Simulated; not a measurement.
AlP

Input

```
crystal:
  lattice:
    - [0.0, 5.5073398843, -5.5073398843]
    - [5.5073398843, 5.5073398843, 0.0]
    - [5.5073398843, 0.0, -5.5073398843]
  atoms:
    - { symbol: Al, position: [0.0, 0.0, 0.5] }
    - { symbol: Al, position: [0.0, 0.5, 0.5] }
    - { symbol: Al, position: [0.5, 0.0, 0.5] }
    - { symbol: Al, position: [0.5, 0.5, 0.5] }
    - { symbol: Al, position: [0.0, 0.0, 1.0] }
    - { symbol: Al, position: [0.0, 0.5, 1.0] }
    - { symbol: Al, position: [0.5, 0.0, 1.0] }
    - { symbol: Al, position: [0.5, 0.5, 1.0] }
    - { symbol: P, position: [0.125, 0.125, 0.125] }
    - { symbol: P, position: [0.125, 0.625, 0.125] }
    - { symbol: P, position: [0.625, 0.125, 0.125] }
    - { symbol: P, position: [0.625, 0.625, 0.125] }
    - { symbol: P, position: [0.125, 0.125, 0.625] }
    - { symbol: P, position: [0.125, 0.625, 0.625] }
    - { symbol: P, position: [0.625, 0.125, 0.625] }
    - { symbol: P, position: [0.625, 0.625, 0.625] }
basis:
  ecutwfc: 420
  xc_grid: 2
kpoints:
  mp_grid: { grid: [3, 3, 3], shift: [0.0, 0.0, 0.0] }
hamiltonian:
  xc: pbe
scf:
  occupations: { method: gaussian, width: 0.01 }
output:
  forces: true
  stress: true
  eigenvalues: true
  write_density: true
  write_potential: true
  elf: true
  volumetric_format: npy
```

Command:

```sh
dft run input.yaml --threads 4 --pin off --max-ram 10240MiB --backend cpu --events-out ev --progress --plain --runs-dir out
```

Space group F-43m; a cell that goes back to a database of computed crystals (as listed there, or changed since), not necessarily the ambient phase.

The calculation used DFT PBE, scalar-relativistic, plane waves, PAW.

Q: What will maps of the valence pseudo-density and electron localisation function show?

A: Al–P (2.38 Å): ρ at the midpoint is about 0.51 e/Å³; the ELF peaks at about 0.95 between the atoms, as expected for localised, covalent bonding.

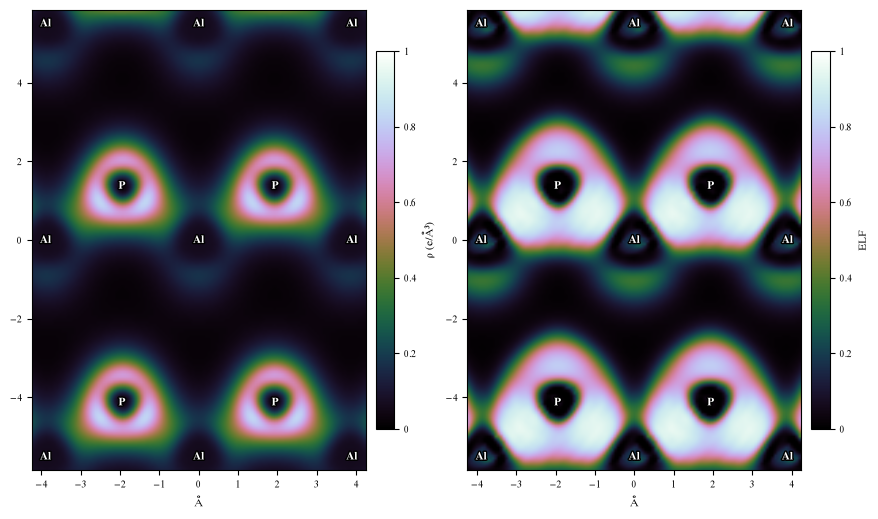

Computed valence pseudo-density and electron localisation function on the (11̄0) plane of the calculation cell, in this order. 

The density is the valence pseudo-density of a PAW calculation; it isn't the true density close to the nuclei.

Cost: a run of the PBE single point behind this (16 atoms in its input) needed 2.6 s of wall time on 4 threads of Arm Neoverse V2, with a peak memory of 0.6 GiB. The host was shared with other jobs. The program was a development build.
